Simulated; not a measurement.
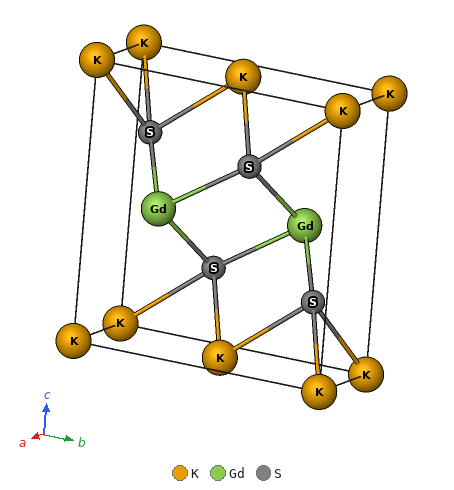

Ball-and-stick model, viewed slightly off an axis. The cell (the run's own, in a reduced setting) is drawn as a box.

```cif
data_structure
_symmetry_space_group_name_H-M 'P 1'
_symmetry_Int_Tables_number 1
_cell_length_a 4.0566
_cell_length_b 7.0262
_cell_length_c 7.6369
_cell_angle_alpha 98.820
_cell_angle_beta 105.402
_cell_angle_gamma 90.000
_cell_volume 207.18
loop_
_atom_site_label
_atom_site_type_symbol
_atom_site_fract_x
_atom_site_fract_y
_atom_site_fract_z
_atom_site_occupancy
K1 K 0.00000 0.00000 0.00000 1
K2 K 0.50000 0.50000 0.00000 1
Gd1 Gd 0.25000 0.75000 0.50000 1
Gd2 Gd 0.75000 0.25000 0.50000 1
S1 S 0.63760 0.87920 0.27520 1
S2 S 0.13760 0.37920 0.27520 1
S3 S 0.86240 0.62080 0.72480 1
S4 S 0.36240 0.12080 0.72480 1
```

Computational set-up: DFT, PAW plane waves, r2SCAN+U, a 500 eV plane-wave basis, k-points about 0.36 Å⁻¹ apart, Fermi-Dirac smearing of 0.1 eV, U_eff = 2.02 eV on Gd f, collinear spins.

> Give the magnetic order and the moments.

In the lowest state found: ferromagnetic (within this cell). Site moments: 2 Gd +7.0 μB. The net spin moment of the whole cell is 14.0 μB.

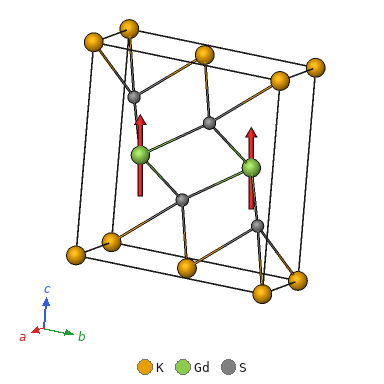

Arrows are the site magnetic moments above 0.25 μB (those induced on non-metal atoms are left out); longer means larger, and red and blue are up and down (without spin-orbit coupling the axis itself is arbitrary).

What is drawn is a measured structure from the Crystallography Open Database, scaled to 98.5 % of the listed volume; it hasn't been relaxed. It was run through an electronic-structure code as a DFT input.

At this level of theory the cell isn't at rest (force components up to 1.1 eV/Å), so its distances can differ from those at equilibrium, the more so the softer the solid, and its magnetic state may change on relaxation.

Time and hardware: the run behind this (8 atoms in its input) took 2.5 min (wall time) on 2 threads (processor not recorded). The program was a development build.
